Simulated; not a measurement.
# Geometry relaxation of PdSi31 (charge −1) (part 2 of 3)

Continued. System: PdSi31 (defect cell, 32 atoms in the cell, total charge −1). Method: DFT PBE, scalar-relativistic, plane waves, PAW, spin-polarised; cutoff 420 eV, 3×3×3 k-mesh, Gaussian smearing of 0.01 eV, collinear spins. The structure derives from a Materials Project entry. It belongs to a series of runs on one base structure; here: Pd on a Si site (a), charge -1, atoms relaxed at the host's cell.

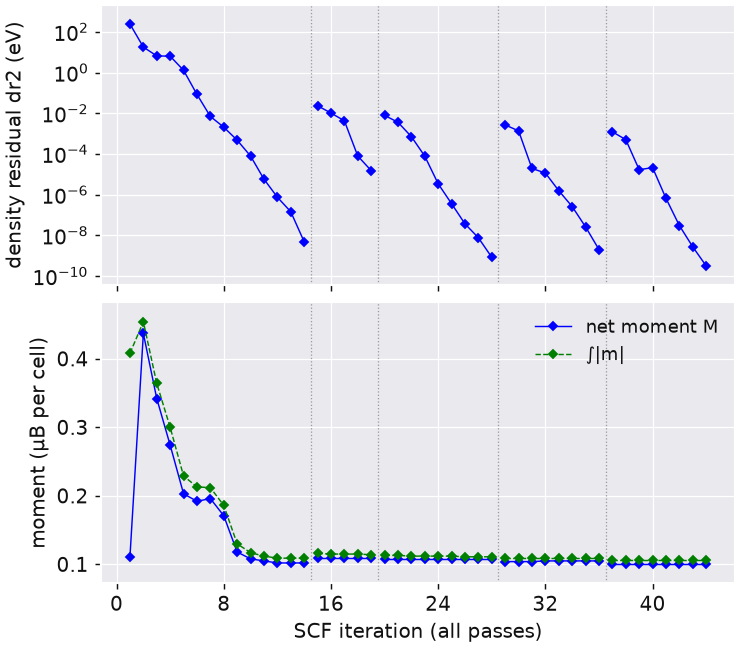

Convergence of the self-consistent field: density residual dr2 and magnetic moment against the SCF iteration. The dotted lines part the SCF passes of the relaxation: geometry steps, rejected trials and re-solves on a re-selected basis. The 5 passes take 5 to 14 iterations each, 44 in all. The net moment starts and ends at 0.1 μB per cell.

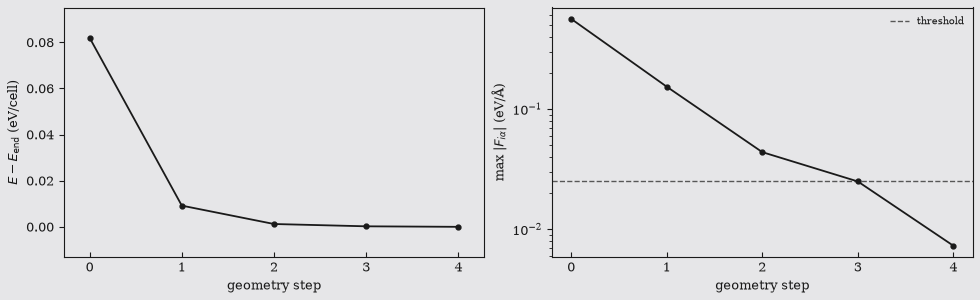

Progress of the relaxation, step by step (the first geometry is step 0 here and step 1 in the log).

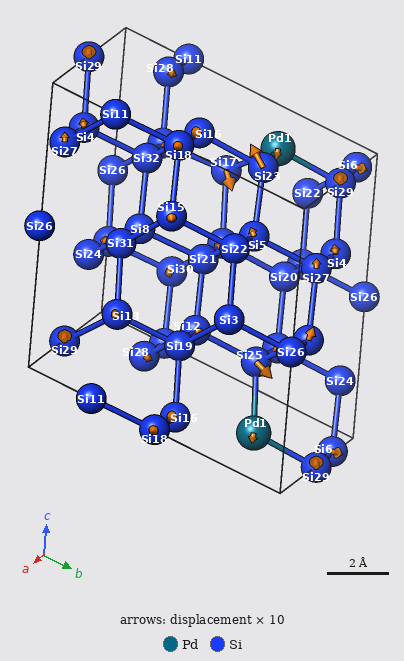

The starting structure with the displacements as orange arrows, magnified 10 times (ball-and-stick view of the cell of the calculation, seen slightly off an axis). Over 4 geometry steps the energy falls by 82.0 meV per cell of the calculation. Largest force component: 0.56 eV/Å at the start, 0.0073 eV/Å at the end. The atom that moves furthest is Si23 (0.092 Å). By element the largest moves are Si 0.092 Å, Pd 0.038 Å. The cell doesn't change. Distances before and after: Si5–Si23 2.303 → 2.348 Å, Pd1–Si23 2.393 → 2.351 Å, Si14–Si17 2.429 → 2.387 Å, Si16–Si23 2.425 → 2.387 Å. Among the angles that change: Si23–Pd1–Si29 100.6° → 105.1°, Pd1–Si23–Si16 102.2° → 106.4°, Pd1–Si29–Si6 102.8° → 106.4°. (Atoms are counted from 1 in the order of the input.)

```
SCF converged after 8 iterations
Magnetization: 0.1007 μB (71.5503 up, 71.4497 down)
Absolute magnetization: 0.1071 μB (∫|ρ↑−ρ↓|, with the PAW one-centre terms)
Spin contamination: 0.0001 ħ² per cell (⟨S²⟩ above its minimum at these occupations)
Per-site moments (μB) at R_I (Å): [(0.008556977631548023, 0.96973739389955), (7.186114408195232e-5, 0.9683371514080388), (0.00016903113056559757, 0.9742039595237425), (0.0008809230665536467, 0.97014571274355), (6.797826590938103e-5, 0.968564719852801), (0.000896751083075141, 0.9798501955471869), (0.0008810605185060966, 0.9701224292581458), (0.0010323123218832972, 0.9748572315515882), (0.0008879239541116773, 0.9798537170073603), (7.219830188222041e-5, 0.968448382372947), (0.0011700097598404066, 0.9803958693346362), (0.000883670713589149, 0.9702185206528576), (6.797015517468619e-5, 0.9684183170682841), (0.0008872948846046471, 0.9798968536695041), (0.0008831887199107984, 0.9701537913824478), (0.0008983333008423918, 0.9798716744410051), (0.003467557292515419, 0.968448382372947), (0.000994015458818221, 0.9788618871471382), (4.722926918944025e-6, 0.9742363722675479), (3.0168313324934223e-6, 0.9742039595237425), (0.0009374700940109848, 0.9748672545312672), (3.9689881081796185e-6, 0.974232908960264), (0.0035078713947018234, 0.968564719852801), (0.0009384333161206955, 0.9748572315515882), (0.003466204774215483, 0.9683371514080388), (3.5058800459625455e-6, 0.9742413015567568), (0.0009840427598740828, 0.9788660747754931), (0.0009938227489411533, 0.978857329733364), (0.0035102059874807627, 0.9684183170682841), (0.0009829334437256086, 0.9788394452531339), (0.0009372457508237521, 0.9748706512504445), (0.0009384751408082494, 0.9748718906453291)]
Free energy (F): -26675.400490 eV
Harris-Foulkes:  -26675.400490 eV  (|F-HF|=1.31e-10)
Internal energy: -26675.399973 eV  (E = F + TS)
E sigma→0 (E₀):  -26675.400232 eV
Entropy (-TS):   -0.000518 eV (-0.016 meV/atom)
Fermi energy:    6.619055 eV
--- Per-component energies (eV) ---
  E_band       = -236.749312
  E_kinetic    = 1766.674279
  E_local      = -5152.913386  (includes V_loc(G=0)·N_el)
  E_nonlocal   = 1020.612400
  E_hartree    = 2100.782314
  E_xc         = -1884.879164
  E_vxc        = -1667.397903  (∫ρ·V_xc dr)
  E_paw        = -19645.172593  (= ΣΔE_a)
  E_vpaw       = -405.289999  (= ΣTr[D̂ρ^β])
  E_aug_tail   = 0.000386  (compensation charges beyond the density's cutoff)
  E_ewald      = -4880.504209
  E_smearing   = -0.000518  (= −TS)
  E_closure    = -0.000000  (closes the sum)
  E_deformation_potential = -12.459301  (in the stress; not in F)
  Σ components = -26675.400490   (vs F -26675.400490, Δ=0.00e0)
--- Forces (eV/Å), atoms counted from 1 ---
  atom   1  Pd    -0.00273706    -0.00354698     0.00340524
  atom   2  Si     0.00319767    -0.00060912    -0.00099240
  atom   3  Si    -0.00039864    -0.00242870     0.00048265
  atom   4  Si     0.00060777     0.00238478    -0.00187280
  atom   5  Si     0.00341357    -0.00154602     0.00161279
  atom   6  Si    -0.00022401    -0.00132026     0.00199574
  atom   7  Si    -0.00052411     0.00252886     0.00241804
  atom   8  Si     0.00022400     0.00047229     0.00045736
  atom   9  Si     0.00085238     0.00189074     0.00181286
  atom  10  Si    -0.00550866     0.00051430     0.00094245
  atom  11  Si    -0.00002553     0.00185186    -0.00121594
  atom  12  Si    -0.00044462    -0.00137822     0.00164640
  atom  13  Si    -0.00265245     0.00066646     0.00013389
  atom  14  Si     0.00103824     0.00312559    -0.00197416
  atom  15  Si    -0.00067696    -0.00217822    -0.00073598
  atom  16  Si    -0.00173345    -0.00133306    -0.00199637
  atom  17  Si     0.00522913    -0.00412148     0.00261598
  atom  18  Si    -0.00049524     0.00343392     0.00223907
  atom  19  Si    -0.00190545    -0.00036107     0.00011559
  atom  20  Si     0.00057125     0.00032025     0.00286729
  atom  21  Si     0.00109450     0.00117526     0.00186300
  atom  22  Si     0.00238743    -0.00010951    -0.00036100
  atom  23  Si    -0.00117360     0.00730445    -0.00521032
  atom  24  Si     0.00154969    -0.00299807    -0.00184730
  atom  25  Si    -0.00272985    -0.00212754    -0.00376055
  atom  26  Si    -0.00004399     0.00031943    -0.00295152
  atom  27  Si     0.00082614    -0.00328723     0.00037849
  atom  28  Si     0.00120806     0.00394250    -0.00221564
  atom  29  Si     0.00270680     0.00263145     0.00021405
  atom  30  Si    -0.00143099    -0.00260681     0.00094658
  atom  31  Si    -0.00156806     0.00107051    -0.00204066
  atom  32  Si    -0.00063079    -0.00368001     0.00103085
  max |Σ_I F_I| component: 3.69e-6 eV/Å
--- Charged-cell corrections in eV (Makov–Payne, q = -1.000 e, ε = 12.982) ---
  F (periodic)     = -26675.400490  (uncorrected; the corrections below are reported, never added to it)
  E_corr1          = +0.184483  (monopole, q²α_M/2εL)
  F Makov-Payne    = -26675.216008  (F + E_corr1; no measured alignment; for a localised charge, not one spread in a band: unchecked)
  no potential alignment in this run, which stands beside a crystal: run the host's input off dft write-host-input, and read the two finished runs by dft place-levels (neither reads a slab, a wire or a sheet, whose cell leaves a vacuum)
--- Band table (eV; the first three rows and the last of 28) ---
  k-point 0 ↑: bands = ["-78.5169", "-44.3031", "-44.2314", "-44.2179", "-5.5558", "-3.6767", "-3.6480", "-3.6339", "-3.6291", "-3.6265", "-3.6223", "-3.6204", "-3.6065", "-3.5598", "-3.5419", "-3.5407", "-2.6728", "-1.5687", "-1.5474", "-1.5191", "-1.5178", "-1.5067", "-0.8006", "0.6215", "0.6288", "0.6789", "0.7281", "0.7312", "0.7341", "0.7465", "0.7491", "0.8179", "0.8219", "0.8440", "2.2246", "2.2277", "2.2462", "2.2792", "2.2994", "2.3234", "2.4969", "2.5113", "2.5117", "2.8062", "2.8100", "2.8262", "3.1133", "3.1315", "3.2343", "3.2612", "3.3111", "3.4020", "3.4092", "3.4110", "3.4927", "3.7750", "3.7764", "3.7772", "4.8590", "4.8673", "4.8736", "4.8739", "4.9054", "4.9264", "4.9285", "5.0392", "5.1879", "5.7048", "5.7116", "5.7601", "6.9393", "7.0841", "7.0924", "7.1300", "7.1736", "7.1889", "7.2175", "7.3321", "7.3518", "8.5952", "8.5955", "8.6208", "8.6442", "8.6695", "8.6706", "8.6787", "8.6938", "8.6946", "8.9279", "8.9779", "8.9814", "9.1129", "9.2073", "9.2197", "9.9236", "10.9029", "10.9087", "10.9091", "10.9196", "10.9309", "10.9324", "10.9338", "11.0465", "11.1334"]
  k-point 1 ↑: bands = ["-78.5169", "-44.3031", "-44.2314", "-44.2179", "-5.3249", "-4.6343", "-4.0574", "-4.0428", "-4.0180", "-3.7977", "-3.3620", "-3.2776", "-2.9824", "-2.9596", "-2.9546", "-2.7585", "-2.6471", "-2.4835", "-2.0552", "-1.5106", "-1.1272", "-0.4745", "-0.3159", "-0.3104", "-0.2842", "-0.2643", "-0.1103", "0.2795", "0.5379", "0.7348", "0.9255", "0.9394", "1.0726", "1.8123", "1.9988", "2.3036", "2.3554", "2.3589", "2.4785", "2.5248", "2.6344", "2.7723", "2.7953", "2.8870", "3.0340", "3.0789", "3.1805", "3.2612", "3.4325", "3.4841", "3.5039", "3.5493", "3.6807", "3.8432", "3.8842", "3.8898", "4.1025", "4.1078", "4.1409", "4.2925", "4.3178", "4.3316", "4.6363", "4.6489", "4.7497", "4.9350", "4.9382", "5.1531", "5.2314", "5.8313", "6.3379", "6.5919", "7.0782", "7.2910", "7.6277", "7.6575", "7.9750", "8.0913", "8.1003", "8.7741", "8.7805", "8.8176", "8.8248", "8.8502", "8.9708", "8.9972", "9.0199", "9.1180", "9.1601", "9.1645", "9.2466", "9.3220", "9.3724", "9.5756", "9.6551", "9.7252", "9.7990", "9.8087", "9.9076", "9.9282", "9.9604", "10.0740", "10.1413", "10.3686"]
  k-point 2 ↑: bands = ["-78.5169", "-44.3031", "-44.2314", "-44.2179", "-5.3247", "-4.6386", "-4.0561", "-4.0302", "-3.9943", "-3.8384", "-3.3479", "-3.2967", "-2.9751", "-2.9609", "-2.9376", "-2.7843", "-2.6330", "-2.4879", "-2.0331", "-1.5160", "-1.1534", "-0.5023", "-0.3061", "-0.2926", "-0.2596", "-0.2406", "-0.1489", "0.3134", "0.5407", "0.7078", "0.9161", "0.9312", "1.0825", "1.8245", "1.9794", "2.2737", "2.3589", "2.3716", "2.4481", "2.5819", "2.6461", "2.7656", "2.7924", "2.9193", "3.0748", "3.1041", "3.1675", "3.2504", "3.3476", "3.4461", "3.4788", "3.5493", "3.7087", "3.8612", "3.8854", "3.9192", "4.0708", "4.1014", "4.1640", "4.2803", "4.2975", "4.3403", "4.6453", "4.6895", "4.7761", "4.8854", "4.9488", "5.1523", "5.1893", "5.8629", "6.4053", "6.6063", "6.9851", "7.3162", "7.6016", "7.6608", "8.0179", "8.0717", "8.1039", "8.7719", "8.8240", "8.8263", "8.8354", "8.8796", "8.9212", "8.9495", "9.0218", "9.0764", "9.1306", "9.1838", "9.1970", "9.3880", "9.4218", "9.6160", "9.6289", "9.6770", "9.7719", "9.8320", "9.8677", "9.8969", "10.0056", "10.0287", "10.1657", "10.3932"]
  k-point 13 ↓: bands = ["-78.5101", "-44.2942", "-44.2225", "-44.2151", "-5.0925", "-4.4700", "-4.4387", "-4.4164", "-4.2279", "-3.6937", "-3.4226", "-3.4222", "-3.3827", "-3.0364", "-2.1937", "-2.1794", "-2.1579", "-1.8740", "-1.4328", "-1.4228", "-1.4045", "-1.0827", "-0.6906", "-0.6703", "-0.6387", "-0.5070", "-0.3552", "-0.3228", "-0.3087", "0.6599", "1.4304", "1.9323", "1.9788", "2.0028", "2.0069", "2.1733", "2.1821", "2.2563", "2.4151", "2.4642", "2.7100", "2.7376", "2.7516", "2.8833", "2.9202", "2.9716", "3.1247", "3.3367", "3.4075", "3.4134", "3.5290", "3.7243", "3.8540", "3.8703", "3.9761", "4.0980", "4.1511", "4.1881", "4.3263", "4.5127", "4.5391", "4.6006", "4.6437", "4.6918", "4.7139", "4.8263", "5.0064", "5.0297", "5.0830", "5.1268", "6.4329", "6.4418", "6.6951", "7.1367", "7.9530", "8.0065", "8.0618", "8.1017", "8.1101", "8.2639", "8.3627", "8.4360", "8.5293", "8.9677", "9.0441", "9.0686", "9.0846", "9.1331", "9.5304", "9.5605", "9.6033", "9.6319", "9.6430", "9.6827", "9.7050", "9.7388", "9.7490", "9.7600", "9.7711", "9.8253", "10.1232", "10.1750", "10.3856", "10.5057"]
--- Relaxed structure (5 steps of the walk, 5 accepted, 0 SCFs on fresh bases) ---
  F+E_penalty+E_count = -26675.40049034 eV   max|allowed force component| = 7.304e-3 eV/Å
  atoms:
    - { symbol: Pd, position: [0.5001859960082651, 0.749478459071209, 1.000536112847312] }
    - { symbol: Si, position: [0.24785469384838787, 0.7472416452089184, 0.25262551029122793] }
    - { symbol: Si, position: [0.000246679107580014, 0.749571692354993, 0.5005522362793884] }
    - { symbol: Si, position: [0.5028350658896411, 1.0034108561117951, 0.7516442453113303] }
    - { symbol: Si, position: [0.7545826603292183, 0.7518245136883961, 0.7505201691517129] }
    - { symbol: Si, position: [0.2570908451367995, 0.9968783831669745, 1.000830186659664] }
    - { symbol: Si, position: [0.0029719043986719124, 0.001025598703271749, 0.24944311430829158] }
    - { symbol: Si, position: [0.5001987607783048, 0.24953332843996395, 0.5005479507716208] }
    - { symbol: Si, position: [0.7432927515239396, -0.007041754429672822, 0.49101612908365033] }
    - { symbol: Si, position: [0.24585319792544458, 0.24511587997393586, 0.7485138094879071] }
    - { symbol: Si, position: [0.0001281792118316416, 0.24947672755053085, 0.0005555193233904437] }
    - { symbol: Si, position: [0.49754793366132816, 0.49795297536849026, 0.2517436189251924] }
    - { symbol: Si, position: [0.7525170601681903, 0.25391585035634945, 0.250582632274931] }
    - { symbol: Si, position: [0.25310689894420174, 0.5021171320159695, 0.5100109294888522] }
    - { symbol: Si, position: [-0.002535249448457344, 0.49568497116329374, 0.749356652638446] }
    - { symbol: Si, position: [0.7473023351555371, 0.5061390286052694, 0.0002941890706541356] }
    - { symbol: Si, position: [0.24941822542796874, 0.49748911409730956, 0.7591487314931276] }
    - { symbol: Si, position: [-0.003424320575518197, 0.49916702278706826, 0.0006546961525609185] }
    - { symbol: Si, position: [0.7493622691496198, 0.5026856237260401, 0.2505576457555283] }
    - { symbol: Si, position: [0.251085049920781, 0.7503505572214677, 0.5045496442405664] }
    - { symbol: Si, position: [0.501106463634984, 0.5003365004121263, 0.503774090099034] }
    - { symbol: Si, position: [0.0033669155438115963, 0.7486818704730585, 0.7505496958760633] }
    - { symbol: Si, position: [0.7508973713336912, 0.7589797166213215, -0.0006593212825188543] }
    - { symbol: Si, position: [0.25264944392951083, -0.0012645313074852718, 0.2506280471909872] }
    - { symbol: Si, position: [0.48950567228966907, 0.7400940342609313, 0.2419001602829879] }
    - { symbol: Si, position: [-0.0029745910229140304, -0.003577139102725252, 0.49655942385492247] }
    - { symbol: Si, position: [0.7506003611339193, -0.0001678252942441873, 0.7472084526173934] }
    - { symbol: Si, position: [0.24970687952145415, 0.2457775322693466, 0.0004572781319826134] }
    - { symbol: Si, position: [0.5108874775295542, 0.0014805659896273138, 0.0017662268398888625] }
    - { symbol: Si, position: [0.003807388836153469, 0.25320150576009964, 0.25385386113919084] }
    - { symbol: Si, position: [0.7477857715931431, 0.24722349188356696, 0.4973400714981256] }
    - { symbol: Si, position: [0.4993400503152878, 0.2519167233528032, 0.7504823027965882] }
--- Löwdin populations: 32 sites ---
  site symbol       q [e]    m [muB]
     0     Pd     17.2225     0.0094
     1     Si      3.9800     0.0002
     2     Si      3.9896     0.0002
     3     Si      3.9809     0.0013
     4     Si      3.9801     0.0002
     5     Si      3.9882     0.0015
     6     Si      3.9809     0.0013
     7     Si      3.9893     0.0028
     8     Si      3.9882     0.0015
     9     Si      3.9800     0.0002
    10     Si      3.9890     0.0034
    11     Si      3.9809     0.0014
    12     Si      3.9801     0.0002
    13     Si      3.9882     0.0015
    14     Si      3.9809     0.0014
    15     Si      3.9883     0.0015
    16     Si      4.1952     0.0118
    17     Si      3.9827     0.0023
    18     Si      3.9860     0.0000
    19     Si      3.9860     0.0000
    20     Si      3.9856     0.0022
    21     Si      3.9860     0.0000
    22     Si      4.1950     0.0120
    23     Si      3.9855     0.0022
    24     Si      4.1952     0.0118
    25     Si      3.9860     0.0000
    26     Si      3.9828     0.0023
    27     Si      3.9828     0.0023
    28     Si      4.1949     0.0120
    29     Si      3.9827     0.0023
    30     Si      3.9856     0.0022
    31     Si      3.9855     0.0022
  spilling = 0.009897 (of n_electrons = 143.000000)
```

The PBE relaxation behind this (32 atoms in its input) took 9.3 min of wall time on 4 threads of Intel Xeon at 2.7 GHz, with a peak memory of 2.6 GiB. Command: `dft run input.yaml --threads 4 --pin off --max-ram 8192MiB --backend cpu --events-out ev --progress --plain --runs-dir out`. The machine was shared, and the program was a development build.
